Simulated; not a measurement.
System: YbCuBi (amorphous cell), 18 atoms in the cell.

```
Bi Cu Yb
1.0
     7.76692    0.00000    0.00000
     0.00000    7.76692    0.00000
     0.00000    0.00000    7.76692
Bi Cu Yb
6 6 6
Cartesian
  3.5314 3.4511 5.0781
  3.4017 7.1979 1.2154
  -0.0201 1.9347 2.6587
  7.4966 4.0925 8.1302
  5.6674 7.4582 5.3266
  0.6813 6.1824 4.3015
  1.6851 4.8782 6.4554
  3.7398 3.1385 1.9285
  2.3904 7.3040 6.3904
  5.6946 0.1137 2.4659
  0.3449 0.9068 5.6248
  7.7557 3.3886 5.2244
  5.6271 4.8964 3.1907
  0.2024 7.0685 0.6958
  2.0511 2.1460 7.6613
  4.7344 5.1416 7.3045
  5.4353 1.7539 7.6109
  2.8285 0.8445 3.7928
```

Level of theory: DFT PBE, scalar-relativistic, plane waves, PAW, no spin polarisation, 2×2×2 k mesh, 420 eV cutoff, Gaussian smearing of 0.05 eV.

What Bader charges does it give?

The Bader charges are Yb from +1.18 to +1.26 e, Cu from −0.78 to −0.15 e and Bi from −0.99 to −0.28 e. Summed over the cell, Yb gives up most (7.3 e) and Bi takes most (4.6 e). The charges of the Bi atoms differ by up to 0.71 e, so they sit on unlike sites.

The atoms aren't at rest in this cell (largest force 0.7 eV/Å), so the relaxed material can differ. Spin-orbit coupling is left out, which matters for Bi and Yb.

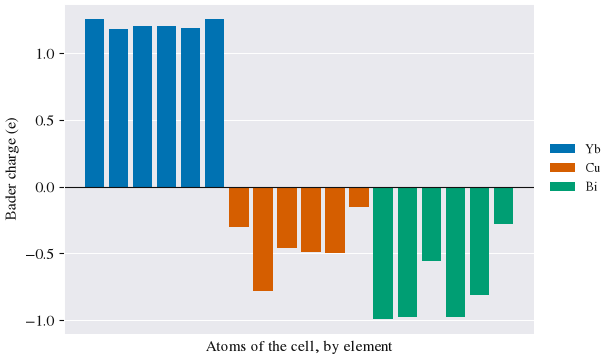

Bader charges of the atoms (positive: electrons lost).

Time and hardware: the PBE single point behind this (18 atoms in its input) took 49 s of wall time on 8 threads of Arm Neoverse V1, with a peak memory of 4.1 GiB. Launch command: `dft run input.yaml --threads 8 --pin off --max-ram 14336MiB --backend cpu --events-out ev --progress --plain --runs-dir out`. The host was shared, so the time is rough. The program was a development build.
